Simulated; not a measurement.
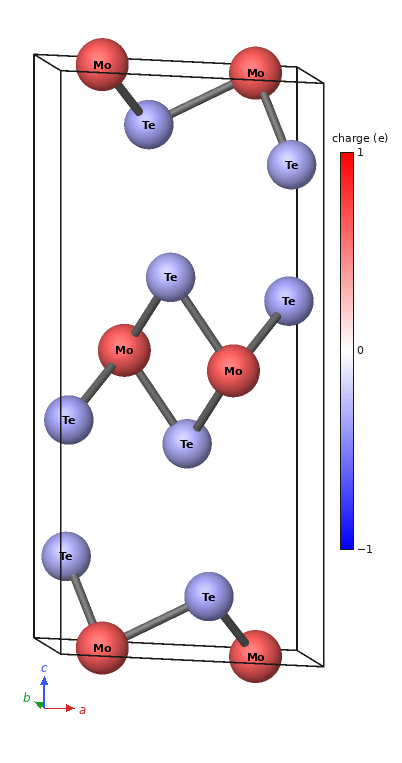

Ball-and-stick representation of a periodic structure, projected slightly off an axis. The lines enclose the simulation cell; boundary atoms appear with their images. The atoms of this Te2Mo cell are coloured by their Bader charge.

Run with DFT, PAW plane waves, r2SCAN and these settings: cutoff 500 eV, a 4×7×2 mesh of k-points, Methfessel-Paxton smearing of 0.11 eV, no spin polarisation.

Q: Give the charges by element.

A: Most positive: Mo; most negative: Te. Charges: about Te -0.3 e; Mo +0.6 e.

The model is a structure as deposited in the Crystallography Open Database, scaled to 98.0 % of the listed volume; its atoms and cell weren't optimised. It went into a calculation with the program.

At this level of theory the cell isn't at rest (compressed, at 4 GPa), so its distances can differ from those at equilibrium, the more so the softer the solid.

Run time: the run behind this (12 atoms in its input) took 3.9 min of wall time on one thread (processor not recorded). The program was a development build.
